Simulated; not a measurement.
## Geometry relaxation of SnO₂ (part 1 of 2)

The run: geometry relaxation of SnO₂ (12 atoms in the cell). Method and program: DFT PBE, scalar-relativistic, plane waves, PAW, no spin polarisation.

The structure comes from a database or a generator, so it may or may not be a known phase.

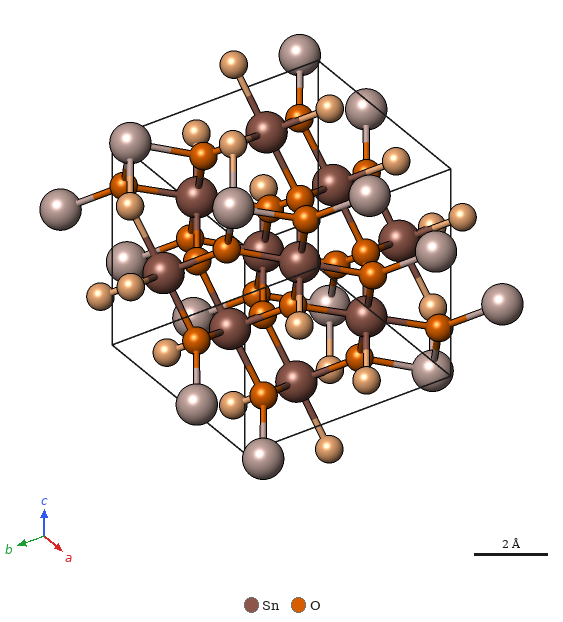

Figure 1. The structure as given in the input (ball-and-stick view of the cell 2 times as large as that of the calculation, set on its symmetry axes, seen at an oblique angle; neighbours outside the cell are drawn fainter). An atom can appear more than once, as a periodic image. Near neighbours in the periodic cell (some may lie outside the picture): Sn has 6 O at 2.09 to 2.10 Å; O has 3 Sn at 2.09 to 2.10 Å.

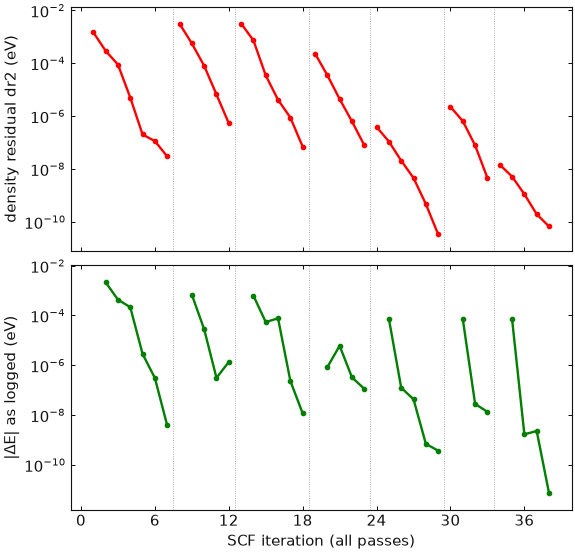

Figure 2. Convergence of the self-consistent field: density residual dr2 and size of the energy change against the SCF iteration. The dotted lines part the SCF passes of the relaxation: geometry steps, rejected trials and re-solves on a re-selected basis. The 7 passes take 4 to 7 iterations each, 38 in all.

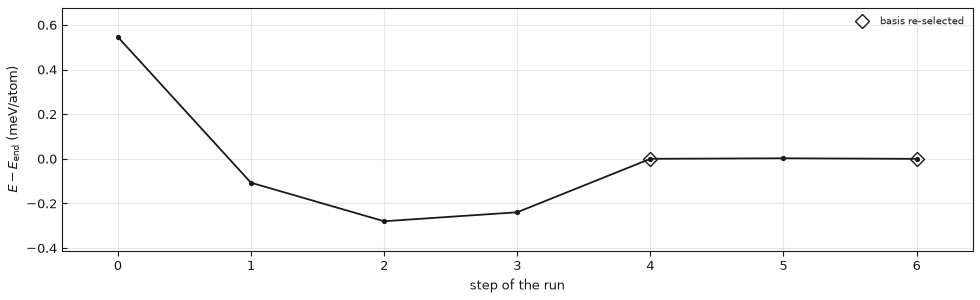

Figure 3. Progress of the relaxation, step by step (the first geometry is step 0 here and step 1 in the log).

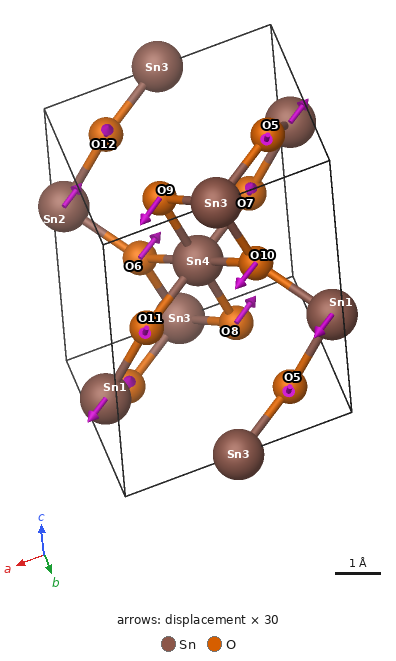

Figure 4. The starting structure with the displacements (without the part carried along by the change of the cell) as pink arrows, magnified 30 times (ball-and-stick view of the cell of the calculation, seen at an oblique angle). After 4 geometry steps the energy has fallen by 0.5 meV per atom. The largest force component goes from 0.059 to 0.00024 eV/Å. The pressure goes from −0.82 to 0.00 GPa. The largest moves relative to the cell, 0.028 Å, are those of O6, O8, O9 and O10. By element the largest moves are O 0.028 Å, Sn 0.025 Å. The volume changes by −0.4 %, with a = b = c 5.820 → 5.813 Å (−0.1 %), α 112.1° → 112.3°. Among the contacts that change: Sn1–O5 2.096 → 2.089 Å. The space group (tolerance 0.01 Å) goes from Imma (No. 74) to P4_2/mnm (No. 136). The energy change given includes the shifts at the re-selections in mid-walk, which come without any move. A last SCF at the same geometry on a re-selected plane-wave basis shifts the energy by next to nothing (0.0 meV per atom). (Atoms are counted from 1 in the order of the input.)

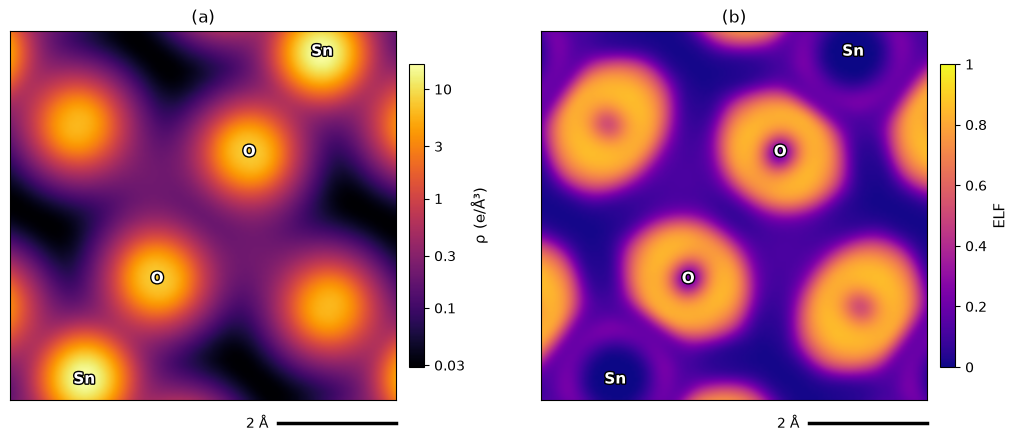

Figure 5. (a) valence charge density (pseudo); (b) ELF on the (010) plane of the calculation cell. The section cuts through Sn and O sites. Sn–O (2.09 Å): the density is about 0.61 e/Å³ at the midpoint; the ELF is about 0.25 at the midpoint. Away from the nuclei the density in this plane falls to 0.03 e/Å³ at its lowest. The fields are those of the smooth PAW valence density.

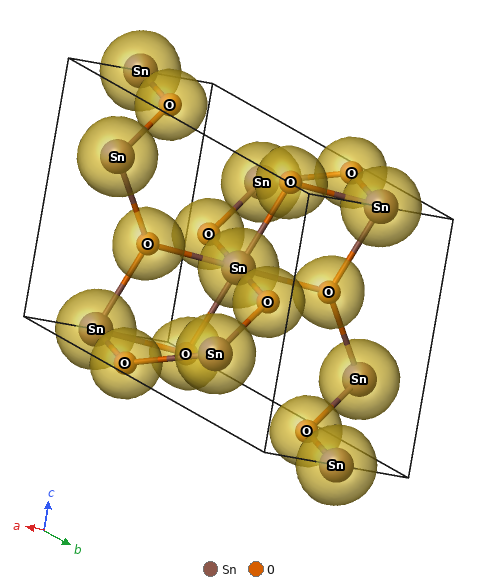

Figure 6. Isosurface of the valence electron density at 1 e/Å³ (yellow), seen at an oblique angle. Sticks mark near contacts. The outline is the calculation cell. At this value the density breaks into separate islands; it holds about 70 % of the electrons treated as valence (semicore included). It is pinched off along the Sn–O (2.09 Å) contacts. On the grid the lowest density along these lines, outside the cores, is 0.63 e/Å³ (Sn–O, 2.09 Å).

These pictures come from the run below.

### Input file
```yaml
crystal:
  lattice:
    - [-3.24889708, 3.41446996, 3.41402102]
    - [3.24889708, -3.41446996, 3.41402102]
    - [3.24889708, 3.41446996, -3.41402102]
  atoms:
    - { symbol: Sn, position: [0.99640101, 0.74640101, 0.25] }
    - { symbol: Sn, position: [0.00359899, 0.25359899, 0.75] }
    - { symbol: Sn, position: [0.5, 0.0, 0.0] }
    - { symbol: Sn, position: [0.5, 0.5, 0.5] }
    - { symbol: O, position: [0.19350399, 0.69622601, 0.00272202] }
    - { symbol: O, position: [0.69756501, 0.25406, 0.44350501] }
    - { symbol: O, position: [0.19350399, 0.19078197, 0.49727798] }
    - { symbol: O, position: [0.31055499, 0.25406, 0.05649499] }
    - { symbol: O, position: [0.68944501, 0.74594, 0.94350501] }
    - { symbol: O, position: [0.30243499, 0.74594, 0.55649499] }
    - { symbol: O, position: [0.80649601, 0.80921803, 0.50272202] }
    - { symbol: O, position: [0.80649601, 0.30377399, 0.99727798] }
basis:
  ecutwfc: 420
kpoints:
  mp_grid: { grid: [6, 6, 6] }
hamiltonian:
  xc: pbe
scf:
  occupations: { method: gaussian, width: 0.02 }
output:
  forces: true
  stress: true
  eigenvalues: true
  write_density: true
  write_potential: true
  elf: true
  volumetric_format: npy
relax:
  adjacent_minimum: "off"
  f_tol: 0.01
  max_steps: 80
  cell: { stress_tol: 0.05 }
```

Launch command:
```bash
dft run input.yaml --threads 1 --pin off --max-ram 2560MiB --backend cpu --events-out ev --progress --plain --runs-dir out
```

### What the program printed
```
Engine: dft, aarch64-unknown-linux-gnu
Pseudopotentials: kind: paw
Pseudopotential: Sn, paw, valence charge 14, recommended cutoff 420 eV (normal), Sn.paw
Pseudopotential: O, paw, valence charge 6, recommended cutoff 420 eV (normal), O.paw
Functional definition: PBE
  parameter kappa = 0.804
  parameter beta = 0.06672455060314922
  exchange = pbe_x(kappa = kappa, mu = beta*pi^2/3)
  correlation = pbe_c(beta = beta)
Crystal: 12 atoms, lattice volume = 151.491 Å³
Basis set: ecut = 420 eV, 2975 PW (Γ), exchange–correlation on 80×80×80 points (8 copies of the dense FFT grid, shifted against one another)
Bands: 64, of which v1, the nominal top of the filled ones, is band 52 counted from 1 (51 counted from 0)
Symmetry: 8 space group operations
Space group: Imma (ITA 74), of the structure as read, at distance tolerance 5.3e-5 Å
k-points: 46 of 216
Non-local potential: Sn, projectors of the file, l = 0: 2, l = 1: 2, l = 2: 2, l = 3: 2
Non-local potential: O, projectors of the file, l = 0: 2, l = 1: 2, l = 2: 1
PAW form: soft (Blöchl's): semilocal exchange-correlation on the pseudo side does not see the compensation charge
PAW one-centre angular grid: Sn, 590 points (default); XC on 64 Gauss nodes
PAW one-centre angular grid: O, 110 points (default); XC on 64 Gauss nodes
Initial density: superposition of atomic densities (neutral atoms: chi_scale 0, normalization atom), corrected by the library's trained network
Initial wavefunctions: pseudopotential atomic-orbital guess
Functional: x = pbe(κ = 0.804, μ = 0.2195149727645171), c = pbe(β = 0.06672455060314922)
SCF iter   1: F=—  HF=-28635.929533 eV  |F-HF|=—  |Δ(HF+E_count)|=         —  Δρ=1.39e-3  dr2=1.46e-3  ethr=1.77e-3  ⟨swp⟩=6.2  Hψ=11703  notcnv=0  defer=21
preconditioner: auto → Resta (q_TF=auto, 2.563 Å⁻¹)  ε∞=3.6  [insulator: Δε(μ)=0.628 eV  Ē_g=19.207 eV  σ=0.020 eV  W_gap=1.00  n_scr=42 (ndim 8)  ℏωp=30.8 eV  f_vac=0.037  D(μ)=0.00/eV (n_scr^D=0)  ε∞_Penn≈3.6]
SCF iter   2: F=—  HF=-28635.931680 eV  |F-HF|=—  |Δ(HF+E_count)|=   2.15e-3  Δρ=6.72e-4  dr2=2.91e-4  ethr=1.41e-6  ⟨swp⟩=2.6  Hψ=6114  notcnv=0  defer=227
SCF iter   3: F=—  HF=-28635.932110 eV  |F-HF|=—  |Δ(HF+E_count)|=   4.30e-4  Δρ=3.28e-4  dr2=8.77e-5  ethr=2.80e-7  ⟨swp⟩=2.4  Hψ=4353  notcnv=0  defer=227
SCF iter   4: F=—  HF=-28635.932324 eV  |F-HF|=—  |Δ(HF+E_count)|=   2.14e-4  Δρ=5.51e-5  dr2=4.96e-6  ethr=8.43e-8  ⟨swp⟩=2.0  Hψ=3892  notcnv=0  defer=227
SCF iter   5: F=—  HF=-28635.932327 eV  |F-HF|=—  |Δ(HF+E_count)|=   2.84e-6  Δρ=1.38e-5  dr2=1.99e-7  ethr=4.77e-9  ⟨swp⟩=2.0  Hψ=4838  notcnv=0  defer=227
SCF iter   6: F=—  HF=-28635.932327 eV  |F-HF|=—  |Δ(HF+E_count)|=   3.04e-7  Δρ=9.58e-6  dr2=1.12e-7  ethr=9.62e-11  ⟨swp⟩=16.5  Hψ=22982  notcnv=0
SCF iter   7: F=-28635.932327 eV  HF=-28635.932327 eV  |F-HF|=1.99e-8  |Δ(HF+E_count)|=   3.79e-9  Δρ=4.80e-6  dr2=2.94e-8  ethr=9.62e-11  ⟨swp⟩=9.1  Hψ=18060  notcnv=0
SCF 1 converged in 7 iterations: F = -28635.932327 eV  dr2 = 2.94e-8
  greatest PAW one-centre occupation: 0.996 electrons in one spin orbital (limit 2), on the Sn atom at site 2 (counted from 0), in its partial waves of l = 2
relax step   1: F+E_penalty+E_count = -28635.93232698 eV  Δ(F+E_penalty+E_count) = +0.000e0 eV  max|allowed force component| = 5.899e-2 eV/Å  Δτ_max = 0.0000 Å  P = -0.817 GPa  Ω = 151.491 Å³  (7 SCF iters, dr2 threshold 1.00e-7 eV, accepted)
Crystal: 12 atoms, lattice volume = 150.909 Å³
Initial density: handed on by an earlier stage of this run
Initial wavefunctions: those handed on with the density
iter 1 solved again at ethr=2.97e-6 eV; its pass at ethr=3.10e-3 eV (dr2=3.09e-3 eV) is discarded
SCF iter   1: F=—  HF=-28635.940818 eV  |F-HF|=—  |Δ(HF+E_count)|=         —  Δρ=2.34e-3  dr2=3.08e-3  ethr=2.97e-6  ⟨swp⟩=3.9  Hψ=12505  notcnv=0  defer=1
preconditioner: auto → Resta (q_TF=auto, 2.564 Å⁻¹)  ε∞=3.6  [insulator: Δε(μ)=0.680 eV  Ē_g=19.255 eV  σ=0.020 eV  W_gap=1.00  n_scr=42 (ndim 8)  ℏωp=30.8 eV  f_vac=0.035  D(μ)=0.00/eV (n_scr^D=0)  ε∞_Penn≈3.6]
SCF iter   2: F=—  HF=-28635.940135 eV  |F-HF|=—  |Δ(HF+E_count)|=   6.82e-4  Δρ=1.08e-3  dr2=5.56e-4  ethr=2.96e-6  ⟨swp⟩=2.5  Hψ=5547  notcnv=0
SCF iter   3: F=—  HF=-28635.940163 eV  |F-HF|=—  |Δ(HF+E_count)|=   2.78e-5  Δρ=2.99e-4  dr2=7.89e-5  ethr=5.34e-7  ⟨swp⟩=2.1  Hψ=3903  notcnv=0
SCF iter   4: F=—  HF=-28635.940163 eV  |F-HF|=—  |Δ(HF+E_count)|=   3.10e-7  Δρ=6.91e-5  dr2=6.50e-6  ethr=7.59e-8  ⟨swp⟩=2.0  Hψ=3962  notcnv=0
SCF iter   5: F=-28635.940164 eV  HF=-28635.940164 eV  |F-HF|=1.11e-7  |Δ(HF+E_count)|=   1.34e-6  Δρ=2.22e-5  dr2=5.30e-7  ethr=1.15e-9  ⟨swp⟩=14.1  Hψ=25025  notcnv=0
SCF 2 converged in 5 iterations: F = -28635.940164 eV  dr2 = 5.30e-7
relax step   2: F+E_penalty+E_count = -28635.94016410 eV  Δ(F+E_penalty+E_count) = -7.837e-3 eV  max|allowed force component| = 4.256e-2 eV/Å  Δτ_max = 0.0122 Å  P = -0.007 GPa  Ω = 150.909 Å³  energy of the carried Pulay correction = +2.932e-3 eV  (5 SCF iters, dr2 threshold 1.20e-6 eV, accepted)
Crystal: 12 atoms, lattice volume = 150.745 Å³
Basis set: ecut = 420 eV, 2959 PW (Γ), exchange–correlation on 80×80×80 points (8 copies of the dense FFT grid, shifted against one another)
iter 1 solved again at ethr=3.00e-6 eV; its pass at ethr=3.10e-3 eV (dr2=3.12e-3 eV) is discarded
SCF iter   1: F=—  HF=-28635.942834 eV  |F-HF|=—  |Δ(HF+E_count)|=         —  Δρ=2.55e-3  dr2=3.14e-3  ethr=3.00e-6  ⟨swp⟩=4.3  Hψ=11408  notcnv=0  defer=1
preconditioner: auto → Resta (q_TF=auto, 2.565 Å⁻¹)  ε∞=3.6  [insulator: Δε(μ)=0.690 eV  Ē_g=19.260 eV  σ=0.020 eV  W_gap=1.00  n_scr=42 (ndim 8)  ℏωp=30.8 eV  f_vac=0.035  D(μ)=0.00/eV (n_scr^D=0)  ε∞_Penn≈3.6]
SCF iter   2: F=—  HF=-28635.942213 eV  |F-HF|=—  |Δ(HF+E_count)|=   6.21e-4  Δρ=1.24e-3  dr2=7.24e-4  ethr=3.00e-6  ⟨swp⟩=2.1  Hψ=4342  notcnv=0
SCF iter   3: F=—  HF=-28635.942159 eV  |F-HF|=—  |Δ(HF+E_count)|=   5.41e-5  Δρ=1.73e-4  dr2=3.42e-5  ethr=6.96e-7  ⟨swp⟩=2.6  Hψ=4833  notcnv=0
SCF iter   4: F=—  HF=-28635.942235 eV  |F-HF|=—  |Δ(HF+E_count)|=   7.62e-5  Δρ=5.99e-5  dr2=4.07e-6  ethr=3.29e-8  ⟨swp⟩=2.0  Hψ=4014  notcnv=0
SCF iter   5: F=—  HF=-28635.942236 eV  |F-HF|=—  |Δ(HF+E_count)|=   2.33e-7  Δρ=2.79e-5  dr2=8.70e-7  ethr=3.91e-9  ⟨swp⟩=2.1  Hψ=4301  notcnv=0
SCF iter   6: F=-28635.942236 eV  HF=-28635.942236 eV  |F-HF|=1.51e-8  |Δ(HF+E_count)|=   1.15e-8  Δρ=7.72e-6  dr2=6.85e-8  ethr=1.09e-10  ⟨swp⟩=11.0  Hψ=22466  notcnv=0
SCF 3 converged in 6 iterations: F = -28635.942236 eV  dr2 = 6.85e-8
relax step   3: F+E_penalty+E_count = -28635.94223573 eV  Δ(F+E_penalty+E_count) = -2.072e-3 eV  max|allowed force component| = 2.346e-2 eV/Å  Δτ_max = 0.0145 Å  P = +0.223 GPa  Ω = 150.745 Å³  energy of the carried Pulay correction = +3.759e-3 eV  (6 SCF iters, dr2 threshold 1.13e-7 eV, accepted)
Crystal: 12 atoms, lattice volume = 150.921 Å³
iter 1 solved again at ethr=2.14e-7 eV; its pass at ethr=3.10e-3 eV (dr2=2.23e-4 eV) is discarded
SCF iter   1: F=—  HF=-28635.941761 eV  |F-HF|=—  |Δ(HF+E_count)|=         —  Δρ=5.40e-4  dr2=2.30e-4  ethr=2.14e-7  ⟨swp⟩=3.6  Hψ=11646  notcnv=0
preconditioner: auto → Resta (q_TF=auto, 2.564 Å⁻¹)  ε∞=3.6  [insulator: Δε(μ)=0.678 eV  Ē_g=19.250 eV  σ=0.020 eV  W_gap=1.00  n_scr=42 (ndim 8)  ℏωp=30.8 eV  f_vac=0.037  D(μ)=0.00/eV (n_scr^D=0)  ε∞_Penn≈3.6]
SCF iter   2: F=—  HF=-28635.941760 eV  |F-HF|=—  |Δ(HF+E_count)|=   8.29e-7  Δρ=2.28e-4  dr2=3.50e-5  ethr=2.14e-7  ⟨swp⟩=3.0  Hψ=5693  notcnv=0
SCF iter   3: F=—  HF=-28635.941754 eV  |F-HF|=—  |Δ(HF+E_count)|=   6.00e-6  Δρ=6.19e-5  dr2=4.36e-6  ethr=3.37e-8  ⟨swp⟩=2.0  Hψ=3880  notcnv=0
SCF iter   4: F=—  HF=-28635.941754 eV  |F-HF|=—  |Δ(HF+E_count)|=   3.26e-7  Δρ=2.15e-5  dr2=6.24e-7  ethr=4.20e-9  ⟨swp⟩=2.2  Hψ=4768  notcnv=0
SCF iter   5: F=-28635.941754 eV  HF=-28635.941754 eV  |F-HF|=2.04e-8  |Δ(HF+E_count)|=   1.12e-7  Δρ=7.59e-6  dr2=7.83e-8  ethr=2.34e-10  ⟨swp⟩=13.6  Hψ=22513  notcnv=0
SCF 4 converged in 5 iterations: F = -28635.941754 eV  dr2 = 7.83e-8
  greatest PAW one-centre occupation: 0.996 electrons in one spin orbital (limit 2), on the Sn atom at site 3 (counted from 0), in its partial waves of l = 2
relax step   4: F+E_penalty+E_count = -28635.94175410 eV  Δ(F+E_penalty+E_count) = +4.816e-4 eV  max|allowed force component| = 2.857e-3 eV/Å  Δτ_max = 0.0032 Å  P = +0.017 GPa  Ω = 150.921 Å³  energy of the carried Pulay correction = +2.867e-3 eV  (5 SCF iters, dr2 threshold 2.43e-7 eV, accepted)
Initial wavefunctions: pseudopotential atomic-orbital guess (no wavefunctions were taken with the density)
iter 1 solved again at ethr=7.40e-8 eV; its pass at ethr=3.10e-3 eV (dr2=7.69e-5 eV) is discarded
SCF iter   1: F=—  HF=-28635.938806 eV  |F-HF|=—  |Δ(HF+E_count)|=         —  Δρ=3.67e-5  dr2=3.83e-7  ethr=7.40e-8  ⟨swp⟩=3.7  Hψ=20778  notcnv=0
preconditioner: auto → Resta (q_TF=auto, 2.564 Å⁻¹)  ε∞=3.6  [insulator: Δε(μ)=0.678 eV  Ē_g=19.251 eV  σ=0.020 eV  W_gap=1.00  n_scr=42 (ndim 8)  ℏωp=30.8 eV  f_vac=0.037  D(μ)=0.00/eV (n_scr^D=0)  ε∞_Penn≈3.6]
SCF iter   2: F=—  HF=-28635.938879 eV  |F-HF|=—  |Δ(HF+E_count)|=   7.29e-5  Δρ=1.76e-5  dr2=1.08e-7  ethr=3.68e-10  ⟨swp⟩=2.7  Hψ=5497  notcnv=0
SCF iter   3: F=—  HF=-28635.938879 eV  |F-HF|=—  |Δ(HF+E_count)|=   1.24e-7  Δρ=8.37e-6  dr2=2.03e-8  ethr=1.04e-10  ⟨swp⟩=2.0  Hψ=3766  notcnv=0
SCF iter   4: F=—  HF=-28635.938879 eV  |F-HF|=—  |Δ(HF+E_count)|=   4.26e-8  Δρ=1.83e-6  dr2=4.51e-9  ethr=1.95e-11  ⟨swp⟩=2.0  Hψ=4416  notcnv=0
SCF iter   5: F=—  HF=-28635.938879 eV  |F-HF|=—  |Δ(HF+E_count)|=  6.91e-10  Δρ=5.33e-7  dr2=4.65e-10  ethr=4.33e-12  ⟨swp⟩=2.0  Hψ=3951  notcnv=0
SCF iter   6: F=-28635.938879 eV  HF=-28635.938879 eV  |F-HF|=0.00e0  |Δ(HF+E_count)|=  3.64e-10  Δρ=1.67e-7  dr2=3.34e-11  ethr=1.00e-12  ⟨swp⟩=7.8  Hψ=14878  notcnv=0
SCF 5 converged in 6 iterations: F = -28635.938879 eV  dr2 = 3.34e-11
  greatest PAW one-centre occupation: 0.996 electrons in one spin orbital (limit 2), on the Sn atom at site 1 (counted from 0), in its partial waves of l = 2
relax step   5: F+E_penalty+E_count = -28635.93887918 eV  Δ(F+E_penalty+E_count) = +2.875e-3 eV  max|allowed force component| = 2.892e-3 eV/Å  Δτ_max = 0.0000 Å  P = -0.012 GPa  Ω = 150.921 Å³  stress off target by 8.53e-2 GPa  SCF on the basis re-selected at this cell (its energy is not comparable with the rows above)  (6 SCF iters)
basis re-selected at this cell: Δ(F+E_penalty+E_count) = +2.875e-3 eV, ΔP = -0.029 GPa vs the last step (what re-selecting the basis moved, of the pressure what is left beyond the Pulay correction that the steps carried, after the strain that the cell walked since its last selection, with what the two solves' SCF thresholds leave and, on support functions, any second-order correction that the steps lacked; it is no measure of the basis error at this ecutwfc). This SCF's stress stands 8.53e-2 GPa from its target on what of the cell is left free (relax.cell.stress_tol is 5.00e-2 GPa) and its largest allowed force component is 2.89e-3 eV/Å (relax.f_tol is 1.00e-2 eV/Å): not within both, so this SCF does not close the relaxation
```

Timing: a run of the PBE cell relaxation behind this (12 atoms in its input) took 3.2 min of wall time on one thread of Arm Neoverse V2, with a peak memory of 0.61 GiB. The host was shared, and the program was a development build.
